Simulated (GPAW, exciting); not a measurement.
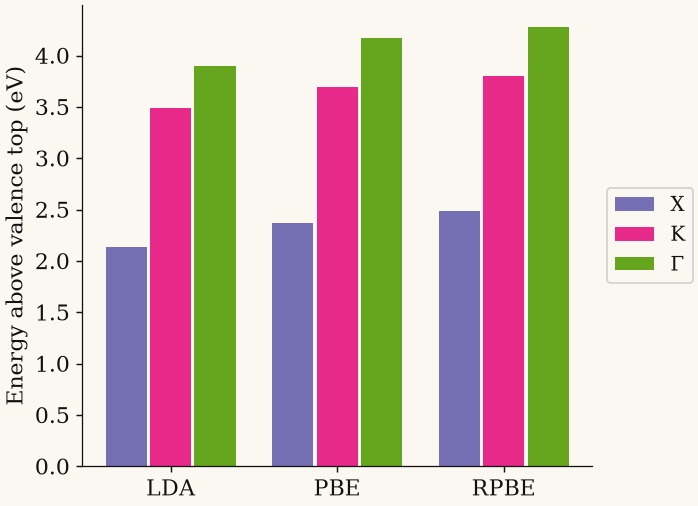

Lowest conduction level at each named k point, counted from the valence-band top at Γ, by several methods on one cell of rocksalt CaS, space group Fm-3m (No. 225), 2 atoms in the primitive cell; cubic a = 5.686 Å. All runs are without spin-orbit coupling and carry no moments.

How do the methods rank at X?

From low to high: LDA 2.14, PBE 2.37, RPBE 2.49 eV.

Do the methods agree on which of these conduction levels is lowest?

Yes: all put it at X.

| method | program | X (eV) | K (eV) | Γ (eV) |
| --- | --- | --- | --- | --- |
| LDA | exciting | 2.14 | 3.49 | 3.90 |
| PBE | GPAW | 2.37 | 3.69 | 4.17 |
| RPBE | exciting | 2.49 | 3.80 | 4.28 |

Settings. LDA: all-electron LAPW+lo, shipped species files, valence relativity iora*, 8×8×8 k mesh, Gaussian smearing of 0.02 eV (exciting sodium). PBE: GPAW PAW data sets (gpaw-data 1.2.1), 8×8×8 k mesh, 600 eV cutoff, Fermi-Dirac smearing of 0.05 eV (GPAW). RPBE: all-electron LAPW+lo, shipped species files, valence relativity iora*, 8×8×8 k mesh, Gaussian smearing of 0.02 eV (exciting sodium).

The runs come from different programs, which adds differences of its own. LDA, GGA and most meta-GGA functionals understate gaps.

Wall-clock times with 2 atoms in the input: PBE single point in GPAW, 16 s on one thread of Arm Neoverse V1. The hosts were shared with other jobs, which can slow a run.
